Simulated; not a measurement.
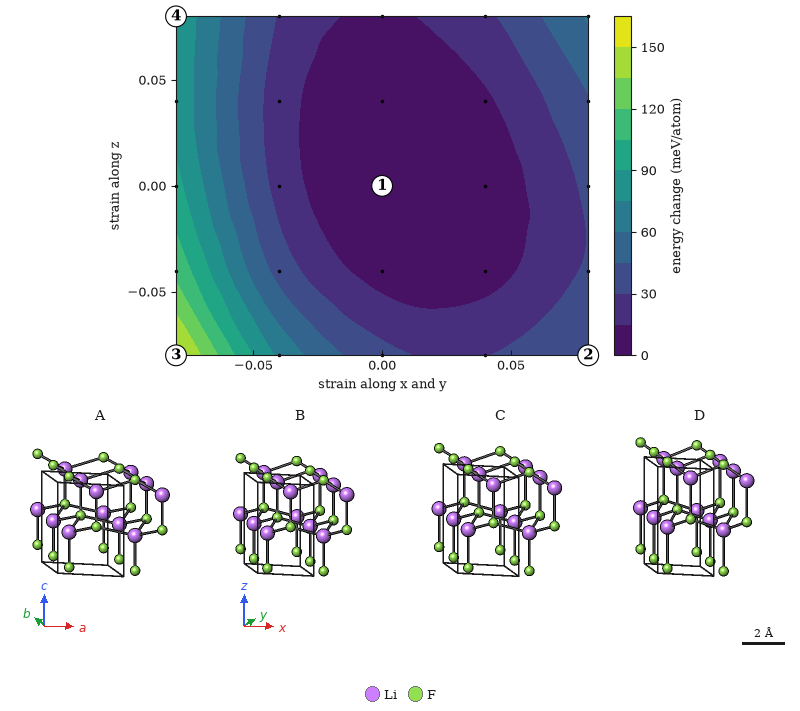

A scan of crystalline LiF (P6_3mc): the cell is strained equally along x and y and separately along z, with the atoms kept at their fractional coordinates. x, y and z are the Cartesian axes of the input. The map is interpolated between the computed points (dots). The frames are shuffled; each belongs to one numbered point. A ball-and-stick model of the cell of the calculation, repeated 2 × 3 × 1 with one cell outlined, seen slightly off an axis.

These are results of an electronic-structure code, DFT PBEsol, scalar-relativistic, plane waves, PAW, not measurements. (plane-wave cutoff 420 eV; k-point mesh 9 × 9 × 6; occupations gaussian; smearing width 0.05 eV; no spin polarisation). Energies (free energies at the smearing named) are counted from the cell as listed in its source, which wasn't relaxed.

Q: Which frame belongs to which numbered point?

A: Point 1 is frame C, at (0.000, 0.000) and 0.0 meV/atom; 2 is frame A, at (0.080, −0.080) and 46.3 meV/atom; 3 is frame B, at (−0.080, −0.080) and 156.2 meV/atom; 4 is frame D, at (−0.080, 0.080) and 86.9 meV/atom. In pairs of (strain along x and y; strain along z): the lowest computed point lies at (0.000, 0.000) (0.0 meV/atom), the highest at (−0.080, −0.080) (156.2 meV/atom). The valley is tilted: raising the in-plane strain is made harder by raising the strain along z. Over the ranges scanned the energy rises more along the first axis, the in-plane strain. The pressure runs from −7.4 GPa at (0.080, 0.080) to 26.7 GPa at (−0.080, −0.080).

Timing: 25 of the runs behind this (PBEsol single point; inputs of 4 atoms) took 2.3 to 3.6 s of wall time each (median 2.9 s), on one thread (processor not recorded). The program was a development build.
